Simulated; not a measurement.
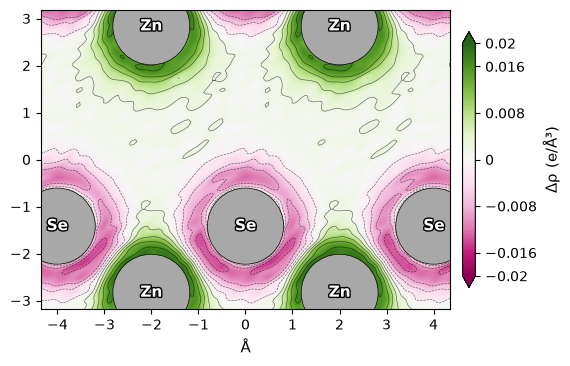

ZnSe. Difference of the valence pseudo-densities of two functionals at the same geometry, on the (011̄) plane of the calculation cell: LDA less r2SCAN.

Both computed with an electronic-structure code (plane waves, PAW), on the same k-point mesh. Grey discs cover the atomic cores.

```xyz
2
Lattice="0.0000 2.8324 2.8324 2.8324 0.0000 2.8324 2.8324 2.8324 0.0000" Properties=species:S:1:pos:R:3 pbc="T T T"
Zn    0.0000    0.0000    0.0000
Se    1.4162    1.4162    1.4162
```

### What does the difference map show?

Against r2SCAN, LDA gives more density around Zn (+0.015 e/Å³ on average at 1.0 Å from the nucleus), less density around Se (−0.011 e/Å³ on average at 1.0 Å from the nucleus) and a change of −0.007 e/Å³ at the midpoint of Zn–Se.

Of two timed runs behind this (inputs of 2 atoms), the shorter needed 1.2 s of wall time and the longer 2.8 s, on 2 threads of Intel Xeon 6975P-C (Granite Rapids). The hosts were shared with other jobs. The program was a development build.
